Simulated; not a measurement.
This input was run:

```yaml
crystal:
  lattice:
    - [0.0, 4.71625711, 7.3627753715]
    - [2.3595806657, 0.0, 7.3627753715]
    - [2.3595806657, 4.71625711, 0.0]
  atoms:
    - { symbol: Si, position: [0.93676892, 0.93676892, 0.56323108] }
    - { symbol: Si, position: [0.68676892, 0.68676892, 0.31323108] }
    - { symbol: Si, position: [0.31323108, 0.31323108, 0.68676892] }
    - { symbol: Si, position: [0.56323108, 0.56323108, 0.93676892] }
    - { symbol: O, position: [0.0634396, 0.4365604, 0.0634396] }
    - { symbol: O, position: [0.4365604, 0.0634396, 0.4365604] }
    - { symbol: O, position: [0.8134396, 0.1865604, 0.8134396] }
    - { symbol: O, position: [0.1865604, 0.8134396, 0.1865604] }
    - { symbol: O, position: [0.125, 0.625, 0.625] }
    - { symbol: O, position: [0.625, 0.625, 0.625] }
    - { symbol: O, position: [0.625, 0.625, 0.125] }
    - { symbol: O, position: [0.625, 0.125, 0.625] }
hamiltonian:
  xc: lda
  pseudopotentials: { kind: paw }
kpoints:
  mp_grid: { grid: [7, 7, 7] }
  band_path:
    path:
      - [[0.0, 0.0, 0.0], [0.5, 0.0, 0.5], [1.0, 0.5, 0.5], [0.5, 0.5, 0.0], [0.0, 0.0, 0.0], [0.0, 0.3382529499, 0.3382529499], [0.5, 0.2130989552, 0.7130989552], [0.5, 0.0, 0.5]]
      - [[1.0, 0.5, 0.5], [1.0, 0.6617470501, 0.6617470501]]
      - [[0.0, 0.3382529499, 0.3382529499], [0.5, 0.7869010448, 0.2869010448], [0.5, 0.5, 0.0]]
      - [[0.5, 0.5, 0.5], [0.0, 0.0, 0.0]]
    npoints: 10
scf:
  occupations: { method: fermi_dirac, width: 0.05 }
  n_extra_bands: 30
output:
  forces: true
  stress: true
  eigenvalues: true
  fatbands: true
  write_density: true
  write_potential: true
  elf: true
  volumetric_format: npy
```

System: SiO2, space group Fddd (No. 70), 12 atoms in the primitive cell.

LDA, built-in PAW, no spin polarisation, no spin-orbit coupling, 7×7×7 k mesh, 420 eV cutoff.

What does the calculation give for the electronic structure? The path is Γ–Y–T–Z–Γ–X–A1–Y|T–X1|X–A–Z|L–Γ.

The material is gapped. The gap along this path is 5.53 eV and direct: both edges lie at Γ. The top valence level at Γ is a single band, not degenerate (spin aside). The next level lies only 0.04 eV lower. The top valence band spans 0.4 eV and the lowest conduction band 3.0 eV. The direct gaps are 8.74 eV at A, 6.84 eV at Z and 8.74 eV at A1.

The PAW data sets were made with another functional. LDA, GGA and most meta-GGA functionals understate gaps. The usual form of SiO2 is α-quartz. In reduced coordinates of the cell that was run, Y is (0.5, 0, 0.5), T is (1, 0.5, 0.5), Z is (0.5, 0.5, 0), X is (0, 0.338, 0.338), A1 is (0.5, 0.213, 0.713), X1 is (1, 0.662, 0.662), A is (0.5, 0.787, 0.287) and L is (0.5, 0.5, 0.5).

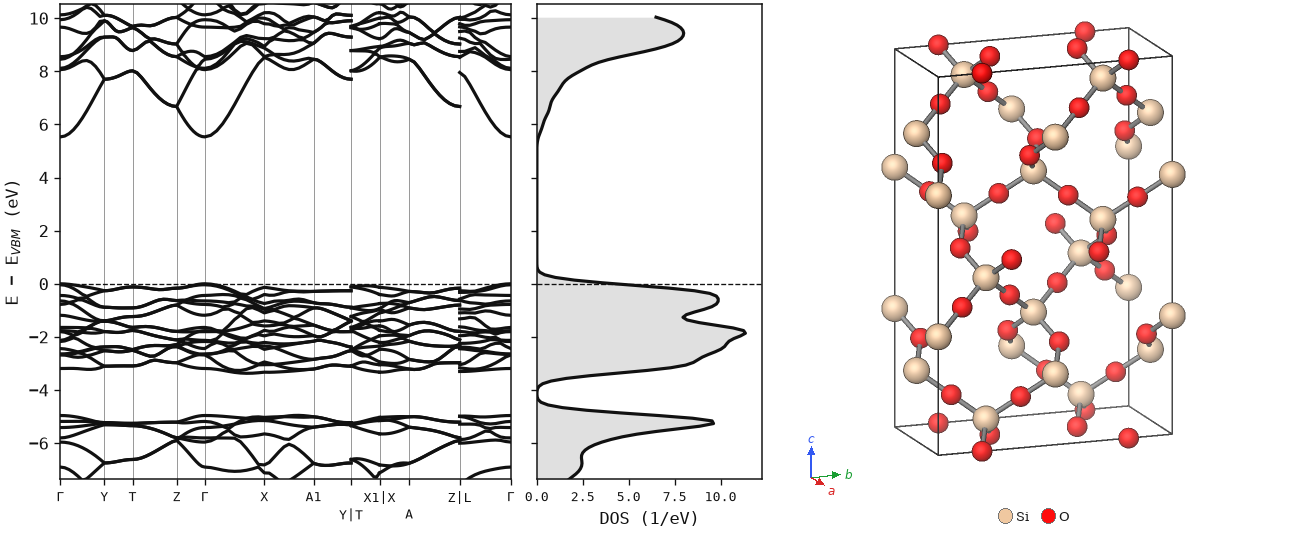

Band structure and density of states, beside the structure. Energies are counted from the top of the valence band. The DOS curve is built from the levels of the k mesh with Gaussians 0.55 eV wide, which also blur the band edges; ripples of that width can come from the mesh.

Run time: the LDA band structure behind this (12 atoms in its input) took 44 s (wall time) on 4 threads of Intel Xeon at 2.5 GHz (Skylake/Cascade Lake), with a peak memory of 1.1 GiB. Launch command: `dft run input.yaml --threads 4 --pin off --max-ram 11264MiB --backend cpu --events-out ev --progress --plain --runs-dir out`. The host was shared, and the program was a development build.
